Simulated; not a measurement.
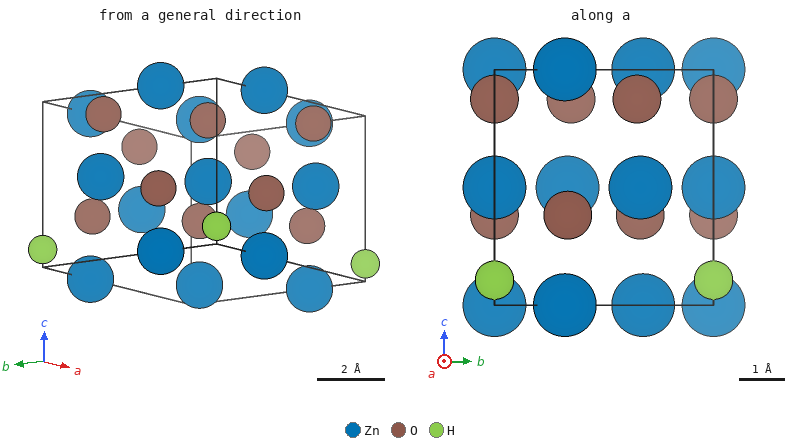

This spheres-only model is shown from a general direction and along the a axis. Lines trace the edges of the conventional unit cell.

The box has a = 5.680 Å, b = 5.680 Å, c = 5.293 Å, α = 90.00°, β = 90.00°, γ = 120.00°.

Read off the composition.

Answer. Zn₆HO₆. The cell holds 6 Zn, 1 H, 6 O, counting shared atoms by their share.

State the space group and its number.

Answer. P31m (No. 157), with Zn on 3c, Zn on 3c, O on 3c, O on 3c and H on 1a.

Its origin is a structure listed in the Materials Project, repeated into a supercell with a point defect put in. Later steps of the study changed the cell or its atoms. An electronic-structure calculation with the program was run on it.

A run of the PBE path search behind this (13 atoms in its input) needed 6.8 min (wall time) on 4 threads of Arm Neoverse V1, with a peak memory of 1.8 GiB. The host was shared, and the program was a development build.
